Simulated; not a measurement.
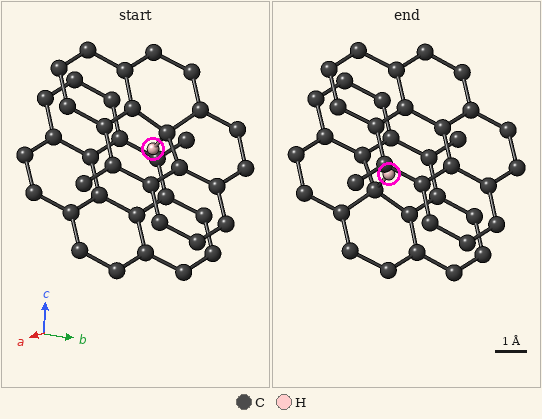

The two relaxed end points of a path for a defect cell of composition HC32 (33 atoms in the cell). Style: ball-and-stick. Shown: the atoms within 4.4 Å of the middle of the path, slightly off an axis. The moving atom is ringed, with any periodic copies. Bonds to atoms that aren't drawn are left out.

Level of theory: DFT PBE+D3(BJ), scalar-relativistic, plane waves, PAW.

Run with plane-wave cutoff 420 eV; k-point mesh 2 × 2 × 2; Gaussian smearing 0.02 eV; spin collinear; 5 movable images; climbing image.

> Predict the minimum-energy path and its barrier.

The barrier is about 1.00 eV in both directions, with image 3 at the top; the ends have the same energy. The H atom travels furthest, 1.51 Å from end to end, along [1 −1 −1], on a path that bends up to 0.10 Å away from the straight line. At the highest image its nearest neighbour (C) is 1.58 Å away, against 1.12 Å at the start, and the surrounding atoms stand up to 0.17 Å off the mean of their end positions. Breaking: C–H (1.12 → 2.43 Å). Forming: C–H (2.43 → 1.12 Å). The band converged in 6 iterations. The largest component of the band force went from 1.7 to 0.018 eV/Å. The climbing image converged on the top of the path. Its curvatures weren't checked.

Energies of the converged images:

```json
{"image": "0", "path (Å)": "0.00", "E (eV)": "0.000"}
{"image": "1", "path (Å)": "0.33", "E (eV)": "0.078"}
{"image": "2", "path (Å)": "0.66", "E (eV)": "0.451"}
{"image": "3", "path (Å)": "0.99", "E (eV)": "1.002"}
{"image": "4", "path (Å)": "1.32", "E (eV)": "0.451"}
{"image": "5", "path (Å)": "1.64", "E (eV)": "0.078"}
{"image": "6", "path (Å)": "1.97", "E (eV)": "0.000"}
```

The geometry at the top of the path:

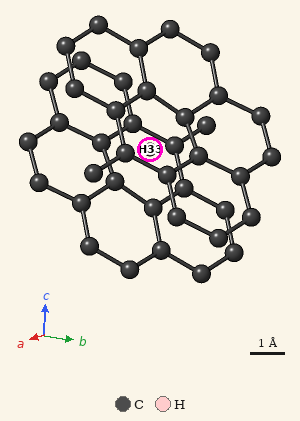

Limits of the set-up: the k-point mesh may be coarse for a cell with partly filled bands; the periodic images lie only 6.6 Å apart, so the values are limited by the cell's size.

Cost: 11 min on 4 threads of Arm Neoverse V2, with other jobs on the host, peak memory 2.2 GiB.
